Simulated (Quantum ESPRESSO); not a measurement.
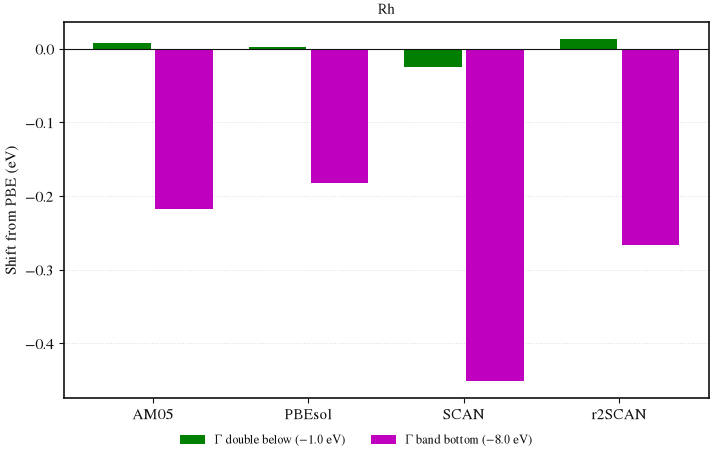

Levels near the Fermi level of fcc Rh, space group Fm-3m, 1 atom in the primitive cell (cubic a = 3.796 Å), a metal, by five methods on one cell, as shifts from PBE. Each level is counted from the Fermi level of its run and named by k point, degeneracy (spin aside) and side; the legend gives its PBE energy; the band bottom is the lowest valence level above the core-like shells. The cell is at 7 GPa in PBE.

**Which method departs most from PBE, and how?**

SCAN: it moves Γ double below by −0.02 eV and Γ band bottom by −0.45 eV.

**How does the occupied bandwidth compare?**

The Fermi level lies 8.19 eV (AM05), 7.97 eV (PBE), 8.15 eV (PBEsol), 8.42 eV (SCAN) and 8.23 eV (r2SCAN) above the band bottom.

| method | Γ double below (eV) | Γ band bottom (eV) |
| --- | --- | --- |
| AM05 | −1.01 | −8.19 |
| PBE | −1.02 | −7.97 |
| PBEsol | −1.02 | −8.15 |
| SCAN | −1.04 | −8.42 |
| r2SCAN | −1.01 | −8.23 |

Settings. AM05: SG15 PBE 1.2, 12×12×12 k mesh, 952 eV cutoff, Fermi-Dirac smearing of 0.05 eV (Quantum ESPRESSO 7.5). PBE: SG15 PBE 1.2, 12×12×12 k mesh, 952 eV cutoff, Fermi-Dirac smearing of 0.05 eV (Quantum ESPRESSO 7.5). PBEsol: SG15 PBE 1.2, 12×12×12 k mesh, 952 eV cutoff, Fermi-Dirac smearing of 0.05 eV (Quantum ESPRESSO). SCAN: SG15 PBE 1.2, 9×9×9 k mesh, 952 eV cutoff, Fermi-Dirac smearing of 0.05 eV (Quantum ESPRESSO). r2SCAN: SG15 PBE 1.2, 9×9×9 k mesh, 952 eV cutoff, Fermi-Dirac smearing of 0.05 eV (Quantum ESPRESSO). No run carries moments or holds spin-orbit coupling.

AM05, PBEsol, SCAN and r2SCAN: the potentials were made for another functional. SCAN and r2SCAN: the k mesh is coarse. The meshes or smearings differ, which moves the Fermi levels.

Wall time of the runs: PBEsol band structure, 23 s; AM05 band structure, 23 s; PBE band structure, 23 s; r2SCAN band structure, 4.4 min; SCAN band structure, 4.8 min. They ran on one thread of Arm Neoverse V1. Each time covers all that its run computed. The hosts were shared with other jobs, which can slow a run.
